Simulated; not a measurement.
**Si: geometry relaxation**

Si (P6/mmm, 1 atom in the cell), computed with DFT r2SCAN, scalar-relativistic, plane waves, PAW, no spin polarisation.

The structure derives from a Materials Project entry.

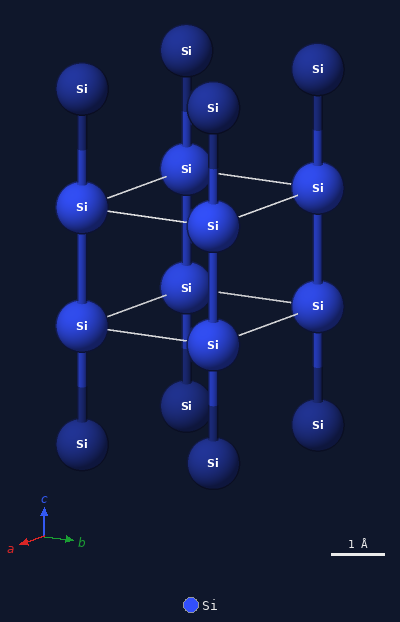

*The structure as given in the input (ball-and-stick view of the cell of the calculation, seen at an oblique angle; neighbours outside the cell are drawn fainter). An atom can appear more than once, as a periodic image.*

Input file:
```yaml
crystal:
  lattice:
    - [2.6205428149, 0.0, 0.0]
    - [-1.3102714075, 2.2694566494, 0.0]
    - [0.0, 0.0, 2.46635439]
  atoms:
    - { symbol: Si, position: [0.0, 0.0, 0.0] }
basis:
  ecutwfc: 500
kpoints:
  mp_grid: { grid: [18, 18, 16] }
hamiltonian:
  xc: r2scan
scf:
  occupations: { method: gaussian, width: 0.1 }
output:
  forces: true
  stress: true
  eigenvalues: true
  write_density: true
  write_potential: true
  elf: true
  volumetric_format: npy
relax:
  adjacent_minimum: "off"
  f_tol: 0.005
  max_steps: 80
  cell: { stress_tol: 0.05 }
```

Run on 2 threads of Intel Xeon (Sapphire Rapids), 32 GiB of memory available, shared host.

Run as:
```bash
dft run input.yaml --threads 2 --pin off --max-ram 5120MiB --backend cpu --events-out ev --progress --plain --runs-dir out
```

Log:
```
Engine: dft, x86_64-unknown-linux-gnu
Pseudopotentials: kind: paw
Pseudopotential: Si, paw, valence charge 4, recommended cutoff 500 eV (meta_gga), Si.paw
Functional definition: r2SCAN
  parameter k0 = 0.174
  parameter k1 = 0.065
  parameter a1 = 4.9479
  exchange = r2scan_x(k0 = k0, k1 = k1, a1 = a1)
  correlation = r2scan_c
Crystal: 1 atoms, lattice volume = 14.668 Å³
Basis set: ecut = 500 eV, 393 PW (Γ), exchange–correlation on 80×80×72 points (64 copies of the dense FFT grid, shifted against one another)
Bands: 6, of which v1, the nominal top of the filled ones, is band 2 counted from 1 (1 counted from 0)
Symmetry: 24 space group operations
Space group: P6/mmm (ITA 191), of the structure as read, at distance tolerance 2.4e-5 Å
k-points: 333 of 5184
Non-local potential: Si, projectors of the file, l = 0: 2, l = 1: 2, l = 2: 2
PAW form: soft (Blöchl's): semilocal exchange-correlation on the pseudo side does not see the compensation charge
PAW frozen core: Si, regenerated for the run's functional (the file was generated under x = pbe(κ = 0.804, μ = 0.2195149727645171), c = pbe(β = 0.06672455060314922))
PAW one-centre angular grid: Si, 302 points (default); XC on 160 Gauss nodes
Initial density: superposition of atomic densities (neutral atoms: chi_scale 0, normalization atom), corrected by the library's trained network
Initial wavefunctions: pseudopotential atomic-orbital guess
Functional: x = r2scan, c = r2scan; τ floored in thin density (d = 2e-4 eV/Å³)
SCF iter   1: F=—  HF=-638.600924 eV  |F-HF|=—  |Δ(HF+E_count)|=         —  Δρ=4.76e-3  dr2=2.29e-3  dr2_τ=5.42e-3  ethr=1.77e-3  ⟨swp⟩=5.3  Hψ=19123  notcnv=0
preconditioner: auto → none  [metal: Δε(μ)=0.016 eV  Ē_g=14.819 eV  σ=0.100 eV  W_gap=0.09  n_scr=0 (ndim 8)  ℏωp=19.4 eV  f_vac=0.000  D(μ)=0.42/eV (n_scr^D=0)]
SCF iter   2: F=—  HF=-638.626034 eV  |F-HF|=—  |Δ(HF+E_count)|=   2.51e-2  Δρ=3.13e-3  dr2=9.03e-4  dr2_τ=4.58e-6  ethr=5.71e-5  ⟨swp⟩=2.0  Hψ=6611  notcnv=0  defer=49
SCF iter   3: F=—  HF=-638.626883 eV  |F-HF|=—  |Δ(HF+E_count)|=   8.49e-4  Δρ=3.01e-4  dr2=8.78e-6  dr2_τ=9.97e-7  ethr=2.26e-5  ⟨swp⟩=2.1  Hψ=2595  notcnv=0  defer=49
SCF iter   4: F=—  HF=-638.626909 eV  |F-HF|=—  |Δ(HF+E_count)|=   2.58e-5  Δρ=5.08e-5  dr2=2.19e-7  dr2_τ=5.80e-9  ethr=2.19e-7  ⟨swp⟩=2.0  Hψ=2623  notcnv=0  defer=49
iter 5 did not close the SCF: its close was put off for the readings that it lacked (scf_convergence_deferred on its scf_iter line)
SCF iter   5: F=-638.626909 eV  HF=-638.626909 eV  |F-HF|=3.86e-8  |Δ(HF+E_count)|=   5.39e-7  Δρ=1.42e-5  dr2=1.61e-8  dr2_τ=4.02e-10  ethr=5.48e-9  ⟨swp⟩=2.0  Hψ=2619  notcnv=0  defer=49
SCF iter   6: F=-638.626909 eV  HF=-638.626909 eV  |F-HF|=6.28e-10  |Δ(HF+E_count)|=   4.31e-8  Δρ=2.00e-6  dr2=3.79e-10  dr2_τ=7.07e-12  ethr=4.03e-10  ⟨swp⟩=5.6  Hψ=8971  notcnv=0
SCF 1 converged in 6 iterations: F = -638.626909 eV  dr2 = 3.79e-10
  greatest PAW one-centre occupation: 0.662 electrons in one spin orbital (limit 2), on the Si atom at site 0 (counted from 0), in its partial waves of l = 0
relax step   1: F+E_penalty+E_count = -638.62690914 eV  Δ(F+E_penalty+E_count) = +0.000e0 eV  max|allowed force component| = 0.000e0 eV/Å  Δτ_max = 0.0000 Å  P = +2.181 GPa  Ω = 14.668 Å³  (6 SCF iters, dr2 threshold 1.00e-7 eV, accepted)
Crystal: 1 atoms, lattice volume = 14.869 Å³
Initial density: handed on by an earlier stage of this run
Initial wavefunctions: those handed on with the density
iter 1 solved again at ethr=1.35e-6 eV; its pass at ethr=3.10e-3 eV (dr2=5.40e-5 eV) is discarded
SCF iter   1: F=—  HF=-638.628623 eV  |F-HF|=—  |Δ(HF+E_count)|=         —  Δρ=6.30e-4  dr2=5.34e-5  dr2_τ=3.99e-5  ethr=1.35e-6  ⟨swp⟩=2.1  Hψ=19975  notcnv=0
preconditioner: auto → none  [metal: Δε(μ)=0.036 eV  Ē_g=14.646 eV  σ=0.100 eV  W_gap=0.20  n_scr=0 (ndim 8)  ℏωp=19.3 eV  f_vac=0.000  D(μ)=0.41/eV (n_scr^D=0)]
SCF iter   2: F=—  HF=-638.628921 eV  |F-HF|=—  |Δ(HF+E_count)|=   2.99e-4  Δρ=3.73e-4  dr2=1.50e-5  dr2_τ=4.41e-8  ethr=1.34e-6  ⟨swp⟩=2.0  Hψ=2672  notcnv=0
SCF iter   3: F=-638.628926 eV  HF=-638.628926 eV  |F-HF|=2.27e-8  |Δ(HF+E_count)|=   4.32e-6  Δρ=2.53e-5  dr2=8.39e-8  dr2_τ=5.98e-9  ethr=2.50e-9  ⟨swp⟩=7.1  Hψ=14373  notcnv=0
SCF 2 converged in 3 iterations: F = -638.628926 eV  dr2 = 8.39e-8
relax step   2: F+E_penalty+E_count = -638.62892579 eV  Δ(F+E_penalty+E_count) = -2.017e-3 eV  max|allowed force component| = 0.000e0 eV/Å  Δτ_max = 0.0000 Å  P = +0.506 GPa  Ω = 14.869 Å³  energy of the carried Pulay correction = -1.277e-5 eV  (3 SCF iters, dr2 threshold 1.00e-7 eV, accepted)
Crystal: 1 atoms, lattice volume = 14.931 Å³
iter 1 solved again at ethr=6.30e-7 eV; its pass at ethr=3.10e-3 eV (dr2=2.52e-5 eV) is discarded
SCF iter   1: F=—  HF=-638.629119 eV  |F-HF|=—  |Δ(HF+E_count)|=         —  Δρ=4.01e-4  dr2=2.52e-5  dr2_τ=4.62e-6  ethr=6.30e-7  ⟨swp⟩=1.5  Hψ=19390  notcnv=0
preconditioner: auto → none  [metal: Δε(μ)=0.011 eV  Ē_g=14.611 eV  σ=0.100 eV  W_gap=0.06  n_scr=0 (ndim 8)  ℏωp=19.2 eV  f_vac=0.000  D(μ)=0.40/eV (n_scr^D=0)]
SCF iter   2: F=—  HF=-638.629147 eV  |F-HF|=—  |Δ(HF+E_count)|=   2.75e-5  Δρ=1.83e-4  dr2=4.25e-6  dr2_τ=6.34e-9  ethr=6.30e-7  ⟨swp⟩=2.2  Hψ=2657  notcnv=0
SCF iter   3: F=-638.629146 eV  HF=-638.629146 eV  |F-HF|=1.60e-8  |Δ(HF+E_count)|=   2.92e-7  Δρ=1.67e-5  dr2=2.73e-8  dr2_τ=7.57e-10  ethr=2.50e-9  ⟨swp⟩=6.8  Hψ=11841  notcnv=0
SCF 3 converged in 3 iterations: F = -638.629146 eV  dr2 = 2.73e-8
relax step   3: F+E_penalty+E_count = -638.62914649 eV  Δ(F+E_penalty+E_count) = -2.207e-4 eV  max|allowed force component| = 0.000e0 eV/Å  Δτ_max = 0.0000 Å  P = -0.018 GPa  Ω = 14.931 Å³  energy of the carried Pulay correction = -1.701e-5 eV  (3 SCF iters, dr2 threshold 1.00e-7 eV, accepted)
Crystal: 1 atoms, lattice volume = 14.927 Å³
iter 1 solved again at ethr=3.93e-8 eV; its pass at ethr=3.10e-3 eV (dr2=1.57e-6 eV) is discarded
SCF iter   1: F=—  HF=-638.629156 eV  |F-HF|=—  |Δ(HF+E_count)|=         —  Δρ=9.79e-5  dr2=1.58e-6  dr2_τ=1.14e-7  ethr=3.93e-8  ⟨swp⟩=1.6  Hψ=19413  notcnv=0
preconditioner: auto → none  [metal: Δε(μ)=0.034 eV  Ē_g=14.616 eV  σ=0.100 eV  W_gap=0.19  n_scr=0 (ndim 8)  ℏωp=19.2 eV  f_vac=0.000  D(μ)=0.39/eV (n_scr^D=0)]
SCF iter   2: F=—  HF=-638.629156 eV  |F-HF|=—  |Δ(HF+E_count)|=   4.03e-7  Δρ=3.69e-5  dr2=2.08e-7  dr2_τ=2.91e-10  ethr=3.93e-8  ⟨swp⟩=1.0  Hψ=1998  notcnv=0
SCF iter   3: F=-638.629156 eV  HF=-638.629156 eV  |F-HF|=6.85e-10  |Δ(HF+E_count)|=   5.50e-8  Δρ=3.09e-6  dr2=9.24e-10  dr2_τ=1.12e-11  ethr=1.41e-9  ⟨swp⟩=7.2  Hψ=7219  notcnv=0
SCF 4 converged in 3 iterations: F = -638.629156 eV  dr2 = 9.24e-10
relax step   4: F+E_penalty+E_count = -638.62915560 eV  Δ(F+E_penalty+E_count) = -9.116e-6 eV  max|allowed force component| = 0.000e0 eV/Å  Δτ_max = 0.0000 Å  P = -0.000 GPa  Ω = 14.927 Å³  energy of the carried Pulay correction = -1.691e-5 eV  (3 SCF iters, dr2 threshold 5.64e-8 eV, accepted)
Basis set: ecut = 500 eV, 393 PW (Γ), exchange–correlation on 80×80×80 points (64 copies of the dense FFT grid, shifted against one another)
Initial wavefunctions: pseudopotential atomic-orbital guess (no wavefunctions were taken with the density)
iter 1 solved again at ethr=2.13e-8 eV; its pass at ethr=3.10e-3 eV (dr2=8.54e-7 eV) is discarded
SCF iter   1: F=—  HF=-638.629171 eV  |F-HF|=—  |Δ(HF+E_count)|=         —  Δρ=9.50e-6  dr2=1.77e-9  dr2_τ=1.42e-9  ethr=2.13e-8  ⟨swp⟩=3.1  Hψ=25260  notcnv=0
preconditioner: auto → none  [metal: Δε(μ)=0.035 eV  Ē_g=14.616 eV  σ=0.100 eV  W_gap=0.19  n_scr=0 (ndim 8)  ℏωp=19.2 eV  f_vac=0.000  D(μ)=0.39/eV (n_scr^D=0)]
SCF iter   2: F=—  HF=-638.629171 eV  |F-HF|=—  |Δ(HF+E_count)|=   2.75e-8  Δρ=4.89e-6  dr2=4.20e-10  dr2_τ=7.70e-11  ethr=4.43e-11  ⟨swp⟩=2.0  Hψ=2671  notcnv=0
SCF iter   3: F=-638.629171 eV  HF=-638.629171 eV  |F-HF|=7.39e-11  |Δ(HF+E_count)|=   1.08e-8  Δρ=4.51e-7  dr2=8.81e-12  dr2_τ=4.73e-13  ethr=1.00e-12  ⟨swp⟩=4.4  Hψ=8011  notcnv=0
SCF 5 converged in 3 iterations: F = -638.629171 eV  dr2 = 8.81e-12
relax step   5: F+E_penalty+E_count = -638.62917120 eV  Δ(F+E_penalty+E_count) = -1.559e-5 eV  max|allowed force component| = 0.000e0 eV/Å  Δτ_max = 0.0000 Å  P = -0.002 GPa  Ω = 14.927 Å³  stress off target by 1.93e-2 GPa  SCF on the basis re-selected at this cell (its energy is not comparable with the rows above)  (3 SCF iters)
```

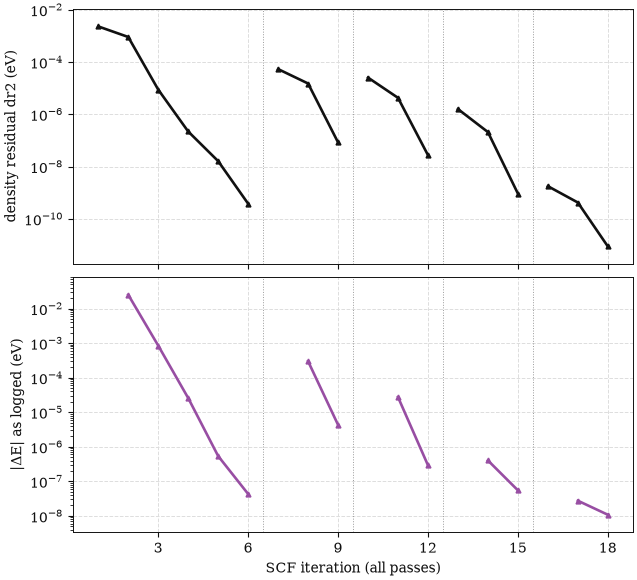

*Convergence of the self-consistent field: density residual dr2 and size of the energy change against the SCF iteration. The dotted lines part the SCF passes of the relaxation: geometry steps, rejected trials and re-solves on a re-selected basis.*

The 5 passes take 3 to 6 iterations each, 18 in all.

```
basis re-selected at this cell: Δ(F+E_penalty+E_count) = -1.559e-5 eV, ΔP = -0.001 GPa vs the last step (what re-selecting the basis moved, of the pressure what is left beyond the Pulay correction that the steps carried, after the strain that the cell walked since its last selection, with what the two solves' SCF thresholds leave and, on support functions, any second-order correction that the steps lacked; it is no measure of the basis error at this ecutwfc). The dense FFT grid was sized anew with the basis: this SCF ran on 20×20×20 points, the steps before it on 20×20×18, so part of this shift can come from that change (see relax.cell in the input reference). This SCF's stress stands 1.93e-2 GPa from its target on what of the cell is left free (relax.cell.stress_tol is 5.00e-2 GPa) and its largest allowed force component is 0.00e0 eV/Å (relax.f_tol is 5.00e-3 eV/Å): within both
SCF converged after 3 iterations
Free energy (F): -638.629171 eV
Harris-Foulkes:  -638.629171 eV  (|F-HF|=7.39e-11)
Internal energy: -638.627205 eV  (E = F + TS)
E sigma→0 (E₀):  -638.628188 eV
Entropy (-TS):   -0.001966 eV (-1.966 meV/atom)
Fermi energy:    10.056966 eV
--- Per-component energies (eV) ---
  E_band       = 16.719598
  E_kinetic    = 41.385846
  E_local      = -0.384684  (includes V_loc(G=0)·N_el)
  E_nonlocal   = 24.423158
  E_hartree    = 1.103181
  E_xc         = -52.104758
  E_vxc        = -50.845909  (∫ρ·V_xc dr)
  E_paw        = -519.152433  (= ΣΔE_a)
  E_vpaw       = -2.163854  (= ΣTr[D̂ρ^β])
  E_aug_tail   = 0.000005  (compensation charges beyond the density's cutoff)
  E_vtau       = 2.098675  (kinetic-family band-sum trace: ∫τ·v_τ [+ j·A + Jᵃ·Aᵃ] dr)
  E_ewald      = -133.821087
  E_core_change = -0.076433  (= ΣΔE_core)
  E_smearing   = -0.001966  (= −TS)
  E_closure    = 0.000000  (closes the sum)
  Σ components = -638.629171   (vs F -638.629171, Δ=0.00e0)
--- Forces (eV/Å), atoms counted from 1 ---
  atom   1  Si     0.00000000     0.00000000     0.00000000
  max |Σ_I F_I| component: 2.57e-34 eV/Å
--- Stress (GPa, compression-positive) ---
       -0.012032       0.000000      -0.000000
        0.000000      -0.012032      -0.000000
       -0.000000      -0.000000       0.019287
  P = ⅓ Tr σ = -0.0016 GPa (-0.016 kbar)
--- Band table (eV; the first three rows and the last of 333) ---
  k-point 0: bands = ["-4.7271", "17.8014", "18.0865", "21.0768", "21.0768", "23.0346"]
  k-point 1: bands = ["-4.6329", "15.5310", "20.3363", "21.1515", "21.1515", "23.1090"]
  k-point 2: bands = ["-4.3510", "13.1697", "21.3750", "21.3750", "22.6103", "23.3289"]
  k-point 332: bands = ["8.9287", "9.0655", "9.0655", "11.2625", "14.2882", "14.2882"]
--- Relaxed structure (4 steps of the walk, 4 accepted, 1 SCFs on fresh bases) ---
  F+E_penalty+E_count = -638.62917120 eV   max|allowed force component| = 0.000e0 eV/Å   (the final SCF, on the basis selected at the relaxed cell)
  cell:  # Å, volume = 14.9270 Å³
    - [2.6290009027995422, 2.896069751781547e-11, -6.960824944481588e-19]
    - [-1.3145004514248517, 2.276781568382147, 3.480412472307248e-19]
    - [-6.551261464709085e-19, 5.175085912817444e-33, 2.4937990724925645]
  atoms:
    - { symbol: Si, position: [0.0, 0.0, 0.0] }
```

Trajectory as extended XYZ (Å, eV, eV/Å), 5 frames, from step=1 to step=5:
```
1
Lattice="2.6205 0.0000 0.0000 -1.3103 2.2695 0.0000 0.0000 0.0000 2.4664" Properties=species:S:1:pos:R:3:forces:R:3 step=1 energy=-638.62691 pressure_GPa=2.18
Si    0.0000    0.0000    0.0000    0.0000   0.0000   0.0000
1
Lattice="2.6292 0.0000 0.0000 -1.3146 2.2770 0.0000 0.0000 0.0000 2.4836" Properties=species:S:1:pos:R:3:forces:R:3 step=2 energy=-638.62893 pressure_GPa=0.51
Si    0.0000    0.0000    0.0000    0.0000   0.0000   0.0000
1
Lattice="2.6301 0.0000 0.0000 -1.3151 2.2777 0.0000 0.0000 0.0000 2.4924" Properties=species:S:1:pos:R:3:forces:R:3 step=3 energy=-638.62915 pressure_GPa=-0.02
Si    0.0000    0.0000    0.0000    0.0000   0.0000   0.0000
1
Lattice="2.6290 0.0000 0.0000 -1.3145 2.2768 0.0000 0.0000 0.0000 2.4938" Properties=species:S:1:pos:R:3:forces:R:3 step=4 energy=-638.62916 pressure_GPa=-0.00
Si    0.0000    0.0000    0.0000    0.0000   0.0000   0.0000
1
Lattice="2.6290 0.0000 0.0000 -1.3145 2.2768 0.0000 0.0000 0.0000 2.4938" Properties=species:S:1:pos:R:3:forces:R:3 step=5 energy=-638.62917 pressure_GPa=-0.00
Si    0.0000    0.0000    0.0000    0.0000   0.0000   0.0000
```

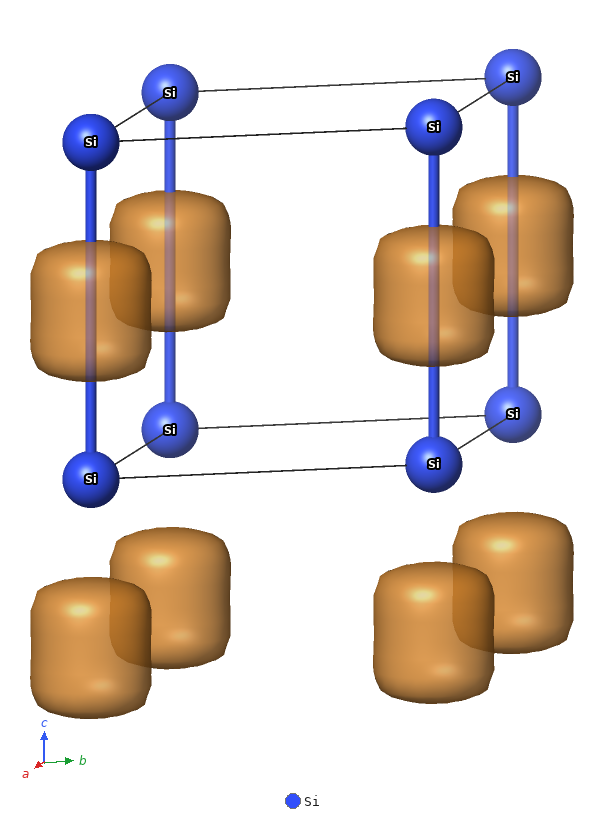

*Isosurface of the ELF at 0.8 (orange), seen slightly off an axis. Core shells and regions of very low density are left out. Sticks mark near contacts. The outline is the cell set on symmetry axes.*

Values along some short contacts: Si–Si (2.49 Å): the ELF peaks at about 0.90 between the atoms (a covalent bond). In a PAW calculation such maps are meaningful between the atoms, not at the nuclei.

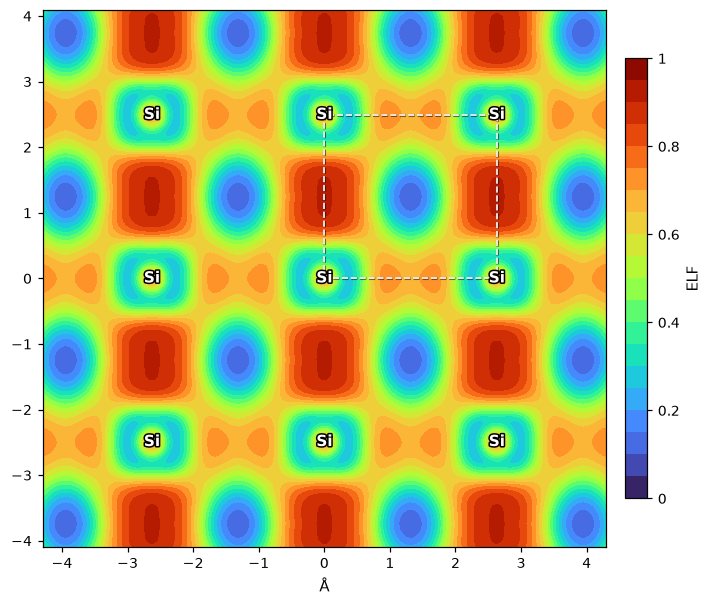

*Electron localisation function on the (100) plane of the conventional cell.*

The section cuts through Si sites. Si–Si (2.49 Å): the ELF peaks at about 0.90 between the atoms, which marks a shared electron pair.

Results in brief:

| quantity | value |
| --- | --- |
| outcome | converged |
| space group (tolerance 0.01 Å) | P6/mmm (191) |
| electrons treated | 4 |
| free energy | −638.6292 eV |
| Fermi energy | 10.057 eV |
| gap on the k-point mesh | none (metallic) |
| pressure | 0.00 GPa |
| final volume | 14.93 Å³ |
| largest force (length of the vector) at the end | under 0.001 eV/Å |
| final cell | a = 2.629 Å, b = 2.629 Å, c = 2.494 Å, α = 90.00°, β = 90.00°, γ = 120.00° |
| wall time | 9.8 s (CPU time 19 s) |
| peak memory | 0.44 GiB |
